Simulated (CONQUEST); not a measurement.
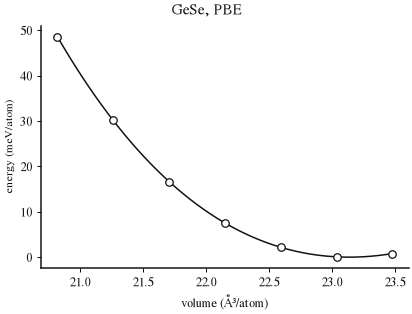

The figure shows the energy against volume for GeSe, space group Fm-3m (No. 225).

Starting cell:
```cif
data_structure
_symmetry_space_group_name_H-M 'P 1'
_symmetry_Int_Tables_number 1
_cell_length_a 3.9718
_cell_length_b 3.9718
_cell_length_c 5.6169
_cell_angle_alpha 90.000
_cell_angle_beta 90.000
_cell_angle_gamma 90.000
_cell_volume 88.61
loop_
_atom_site_label
_atom_site_type_symbol
_atom_site_fract_x
_atom_site_fract_y
_atom_site_fract_z
_atom_site_occupancy
Se1 Se 0.00000 0.00000 0.50000 1
Se2 Se 0.50000 0.50000 0.00000 1
Ge1 Ge 0.00000 0.00000 0.00000 1
Ge2 Ge 0.50000 0.50000 0.50000 1
```

How it was computed, with CONQUEST 1.3: DFT in numerical atomic orbitals with pseudopotentials, no spin polarisation; energies at scaled volumes of the given cell, shape and fractions fixed, counted from the fit's minimum, third-order Birch-Murnaghan fit. Level: PBE.

```tsv
setting	value
k mesh	7×7×5
occupations	Fermi–Dirac
smearing width	0.05 eV
potentials	PseudoDojo NC PBE
program settings	basis DZP, grid points 40,40,60
```

This calculation gives: equilibrium volume 23.14 Å³/atom and bulk modulus 51.5 GPa.

Now Ge is replaced by Sn on all its sites, which gives SnSe in the same structure. The second calculation uses k mesh 6×6×5. How do these quantities change?

The equilibrium volume rises from 23.14 to 28.25 Å³/atom (+22 %) and the bulk modulus falls from 51.5 to 47.6 GPa (−7.6 %).

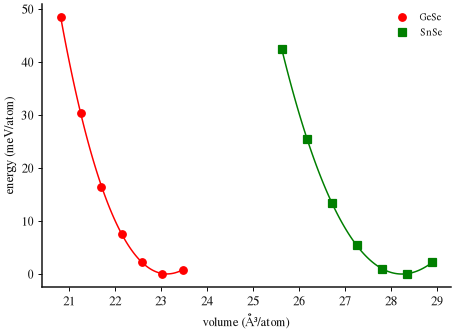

The two results together.

V0 and the bulk modulus come from third-order Birch–Murnaghan fits.

Run times: of two timed runs behind this (PBE equation of state), the shorter took 5.2 min of wall time and the longer 5.8 min, on one thread of Intel Xeon 6975P-C (Granite Rapids) or Intel Xeon Platinum 8375C (Ice Lake). The hosts were shared with other jobs.
